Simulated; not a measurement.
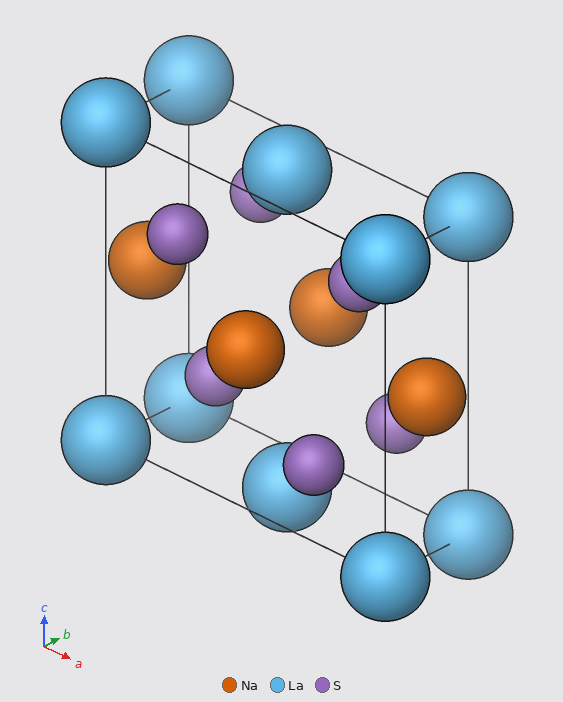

An orthographic spheres-only view of the structure, slightly off an axis. The edges of the conventional unit cell are marked.

NaLaS2, space group C2/m (No. 12), a = 7.020 Å, b = 4.225 Å, c = 7.017 Å, α = 90.00°, β = 109.48°, γ = 90.00°. The structure comes from a structure listed in the Materials Project. The cell was then strained or its atoms displaced on purpose. An electronic-structure calculation with the program was run on it.

This one geometry was computed with an electronic-structure code (DFT, plane waves, PAW) at three levels of theory: HSE06, r2SCAN and PBE. It was relaxed with r2SCAN and then strained.

**How does the band gap change with the level of theory?**

PBE: a gap of 2.40 eV, indirect; r2SCAN: a gap of 2.75 eV, indirect; HSE06: a gap of 3.21 eV, indirect.

**Collect the results in a table.**

| level | cutoff (eV) | k-mesh of the run's cell | gap (eV) | pressure (GPa) |
| --- | --- | --- | --- | --- |
| HSE06 | 420 | 6×6×6 | 3.21 | 1.9 |
| r2SCAN | 500 | 8×8×8 | 2.75 | 2.2 |
| PBE | 420 | 8×8×8 | 2.40 | 2.4 |

Gaps are taken on the k-mesh, the band path or extra points of each run.

Wall-clock times with 4 atoms in the input: PBE single point, 4.2 s; r2SCAN single point, 11 s; HSE06 single point, 3.2 min. They ran on 4 threads of Arm Neoverse V2. This isn't a like-for-like benchmark. The hosts were shared, and the program was a development build.
